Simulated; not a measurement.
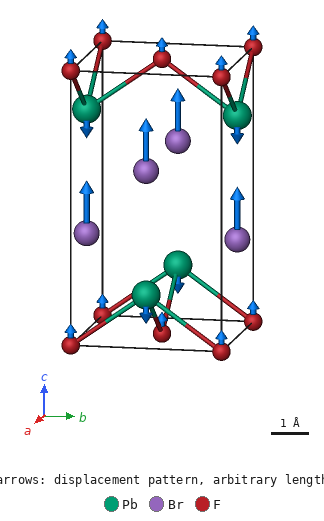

One vibrational mode of a crystal of PbBrF at the zone centre. The blue arrows give the relative displacements of the atoms. Style: ball-and-stick. Shown: the cell of the calculation, slightly off an axis. Only the shorter bonds are drawn.

Theory: DFT PBE+D3(BJ), scalar-relativistic, plane waves, PAW. Settings: plane-wave cutoff 420 eV; k-point mesh 6 × 6 × 4; occupations gaussian; smearing width 0.05 eV; no spin polarisation.

Frequencies are those without the non-analytic (LO–TO) term.

Give the symmetry, activity and frequency of this mode.

Answer. This is the A₂u mode at 64 cm⁻¹, optical level 3 of 10, counted from below, infrared-active by symmetry. The Br and F sublattices move against the Pb sublattice, along c; the kinetic energy is shared as Br 68 %, Pb 30 %, F 2 %.

Time and hardware: the PBE+D3(BJ) phonon run behind this took 1.7 min of wall time on 2 threads of Arm Neoverse N1, with a peak memory of 0.57 GiB. The host was shared, and the program was a development build.
